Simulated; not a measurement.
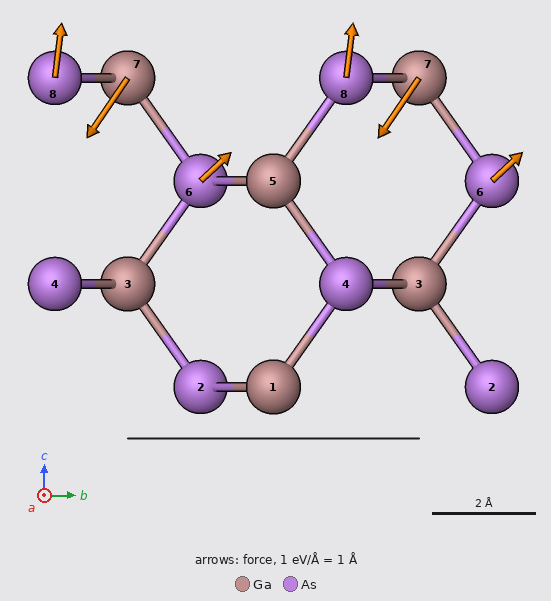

Starting geometry of a slab of composition GaAs (cut from the F-43m phase) with the computed forces as orange arrows. The picture is a ball-and-stick view of the cell of the calculation, outlined in the plane, without the vacuum, seen along the a axis.

Case: clean slab, lower half held. The slab is the (1 1 0) face of GaAs. 4 atoms are held fixed.

Computed with an electronic-structure code, DFT PBEsol, scalar-relativistic, plane waves, PAW. (plane-wave cutoff 420 eV; k-point mesh 7 × 5 × 1; occupations gaussian; smearing width 0.05 eV; no spin polarisation; dipole correction; atoms relaxed in a fixed cell; force threshold 0.03 eV/Å; at most 70 steps)

Question: What follows when this structure is relaxed?

Answer: It isn't relaxed: the largest force vector, on Ga7, is 1.43 eV/Å. The final displacements follow the starting forces only in part (cosine between the two patterns 0.84). Over 4 accepted moves (5 points after the start) the energy falls by 0.557 eV per cell of the calculation. Largest force component left free by the constraints: 1.2 eV/Å at the start, 0.019 eV/Å at the end. 1 step only repeated the SCF at the same geometry. Ga7 moves most: 0.54 Å at 40° to the normal (−c side). Largest moves by element: Ga 0.54 Å, As 0.27 Å. The cell doesn't change. Among the contacts that change: As4–Ga5 2.450 → 2.528 Å, As6–Ga7 2.450 → 2.404 Å, Ga7–As8 2.450 → 2.423 Å, Ga3–As6 2.450 → 2.477 Å. Bond angles that change, for instance: Ga5–As8–Ga7 109.5° → 91.2°, Ga3–As6–Ga7 109.5° → 95.1°, As6–Ga7–As8 109.5° → 123.4°.

Cost: a run of the PBEsol relaxation behind this (8 atoms in its input) took 50 s of wall time on 2 threads of AMD EPYC 9R45 (Zen 5), with a peak memory of 1 GiB. Command: `dft run input.yaml --threads 2 --pin off --max-ram 5120MiB --backend cpu --events-out ev --progress --plain --runs-dir out`. The host was shared with other jobs. The program was a development build.
